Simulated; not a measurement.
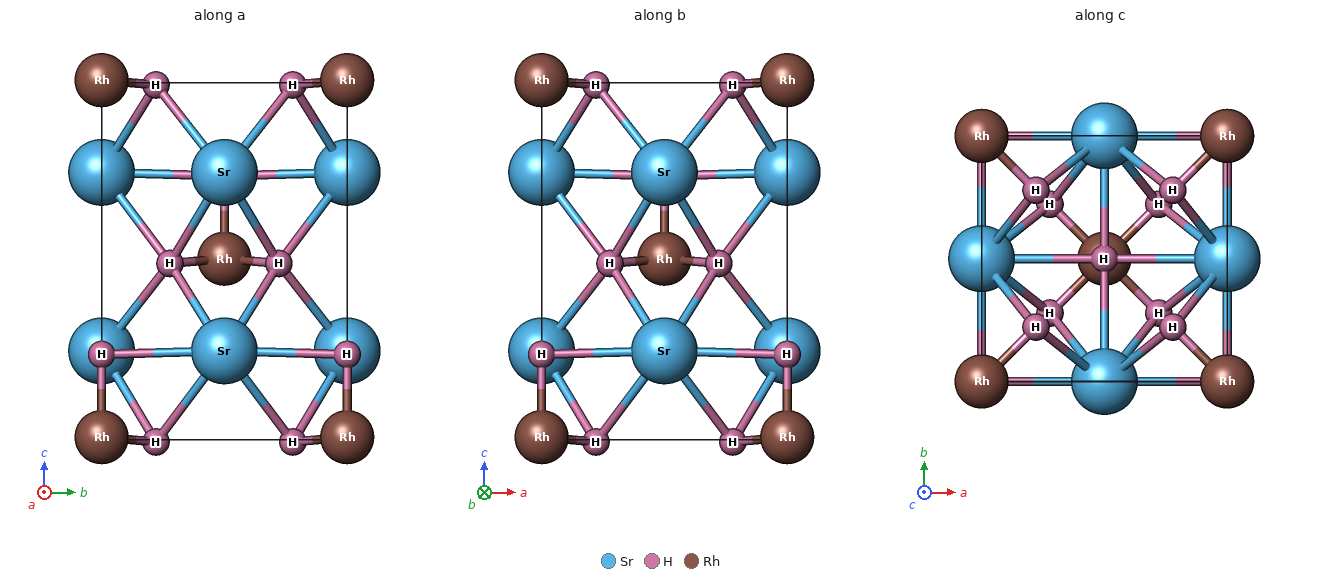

The image is a ball-and-stick drawing of a crystal, viewed along the a axis, along the b axis and along the c axis. The frame is the conventional unit cell; atoms at its boundary are shown with their periodic copies.

Sticks mark H–Rh up to 2.11 Å, H–Sr up to 3.04 Å (cut-off distances).

The composition is Sr₂H₅Rh.

What does the coordination shell of H look like?

Answer. Four Sr and one Rh in a distorted square pyramidal arrangement.

What kind of network do the bonds form?

Answer. The bonds build a three-dimensional framework.

The structure comes from a structure based on an entry of the Materials Project. Earlier steps of the study may have refined or changed the cell and positions. The program was used for an electronic-structure calculation on it.

The PBE single point behind this (8 atoms in its input) took 2.7 s (wall time) on 2 threads of Intel Xeon Platinum 8488C (Sapphire Rapids), with a peak memory of 0.45 GiB. The host was shared, so the time is rough. The program was a development build.
